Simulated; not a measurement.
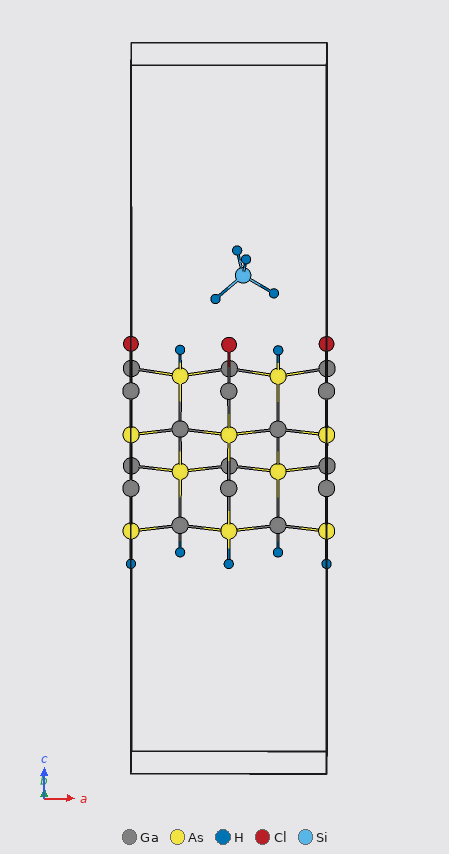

We look at a ball-and-stick model of the crystal from the side at a slight tilt. The edges of the simulation cell are marked. Finite groups of bonded atoms are drawn whole.

Ga$_{8}$SiAs$_{8}$H$_{10}$Cl$_{2}$, a = 8.03 Å, b = 5.68 Å, c = 29.47 Å, α = 90.00°, β = 90.00°, γ = 90.00°.

Theory: DFT PBE+D3(BJ), scalar-relativistic, plane waves, PAW. Numerical settings: a 420 eV plane-wave basis, a 2×3×1 grid in reciprocal space, Gaussian smearing of 0.05 eV, no spin polarisation.

**What is the band gap, if any?**

A semiconductor at this level, with a gap of 1.57 eV on the k-mesh (the true edges may lie between mesh points, so the gap can be somewhat smaller).

The cell started as a structure based on an entry of the Crystallography Open Database, from which, or from its relaxed cell, a slab was cut and an adsorbate added. Earlier steps of the study, as a rule a relaxation of our own, may have changed the cell and positions, so they can lie some per cent off the listed ones. It was run through an electronic-structure code as a DFT input.

Run time: the PBE+D3(BJ) single point behind this (29 atoms in its input) took 32 s of wall time on 4 threads of Intel Xeon at 2.7 GHz, with a peak memory of 3.3 GiB. The host was shared, so the time is rough. The program was a development build.
